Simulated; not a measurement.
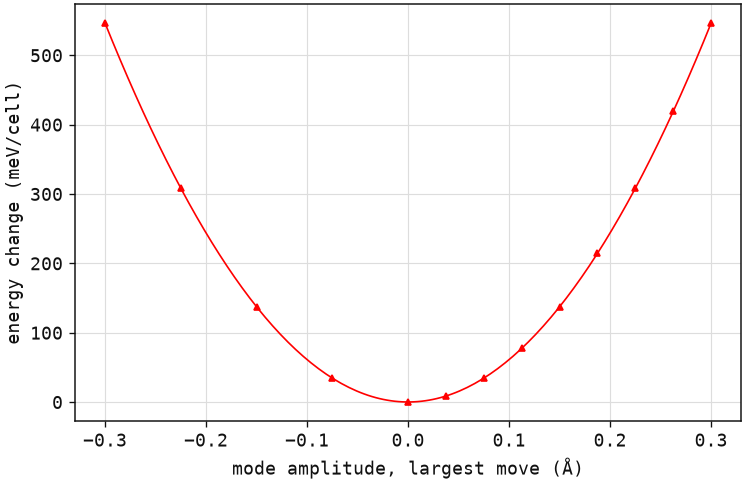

The figure shows the energy change against mode amplitude for Te₂Mo, space group P6_3/mmc (No. 194).

Starting cell:
```xyz
6
Lattice="3.5571 0.0000 0.0000 -1.7785 3.0805 0.0000 0.0000 0.0000 15.2047" Properties=species:S:1:pos:R:3 pbc="T T T"
Te    0.0000    2.0537    9.5956
Te    1.7785    1.0268    1.9933
Te    0.0000    2.0537   13.2115
Te    1.7785    1.0268    5.6091
Mo    0.0000    2.0537    3.8012
Mo    1.7785    1.0268   11.4035
```

Displacement pattern for amplitude 1 (x, y, z for each atom, in the order of the cell):
| atom | x | y | z |
| --- | --- | --- | --- |
| Te1 | 0.00 | 0.00 | 0.00 |
| Te2 | −0.71 | −0.71 | 0.00 |
| Te3 | 0.00 | 0.00 | 0.00 |
| Te4 | 0.71 | 0.71 | 0.00 |
| Mo5 | 0.00 | 0.00 | 0.00 |
| Mo6 | 0.00 | 0.00 | 0.00 |

Calculation: a normal mode of the cell frozen into a crystal at growing amplitude, by plane-wave density functional theory with PAW datasets, free energies less that of the undisturbed cell, pressure positive in compression; scalar-relativistic. Level: PBE, no spin polarisation.

```tsv
setting	value
wave cutoff	420 eV
k mesh	12×12×2
occupations	Gaussian
smearing width	0.05 eV
k shift	(0, 0, 0) (mesh steps)
start	relaxed
```

The points at mode amplitude −0.225, −0.075, 0.15 and 0.3 follow from computed ones by symmetry.

From this curve and the settings, what does the calculation give for the force along the mode, pressure and gap on the k mesh at the same points?

The force along the mode falls from 3.61 eV/Å at mode amplitude −0.3000 Å to −3.61 eV/Å at 0.3000 Å, and changes sign near 0.000 Å. The pressure goes from 1.235 GPa at mode amplitude −0.3000 Å to 1.235 GPa at 0.3000 Å, not monotonically, with a low of 0.011 GPa at 0.0000 Å. The gap on the k mesh stays open and runs from 0.937 eV at mode amplitude −0.3000 Å to 0.937 eV at 0.3000 Å, with its largest value, 1.001 eV, at 0.0000 Å.

| mode amplitude, largest move (Å) | force along the mode (eV/Å) | pressure (GPa) | gap on the k mesh (eV) |
| --- | --- | --- | --- |
| −0.3000 | 3.61 | 1.235 | 0.937 |
| −0.2250 | 2.73 | 0.702 | 0.966 |
| −0.1500 | 1.83 | 0.319 | 0.986 |
| −0.0750 | 0.92 | 0.088 | 0.997 |
| 0.0000 | 0.00 | 0.011 | 1.001 |
| 0.0375 | −0.46 | 0.030 | 1.000 |
| 0.0750 | −0.92 | 0.088 | 0.997 |
| 0.1125 | −1.37 | 0.184 | 0.993 |
| 0.1500 | −1.83 | 0.319 | 0.986 |
| 0.1875 | −2.28 | 0.492 | 0.977 |
| 0.2250 | −2.73 | 0.702 | 0.966 |
| 0.2625 | −3.17 | 0.950 | 0.952 |
| 0.3000 | −3.61 | 1.235 | 0.937 |

Run times: 9 of the runs behind this (PBE single point; inputs of 6 atoms) needed 6 to 39 s of wall time each (median 30 s), on 2 threads of Intel Xeon 6975P-C (Granite Rapids). Launch command: `dft run input.yaml --threads 2 --pin off --max-ram 5120MiB --backend cpu --events-out ev --progress --plain --runs-dir out`. The hosts were shared, so the times are rough. The program was a development build.
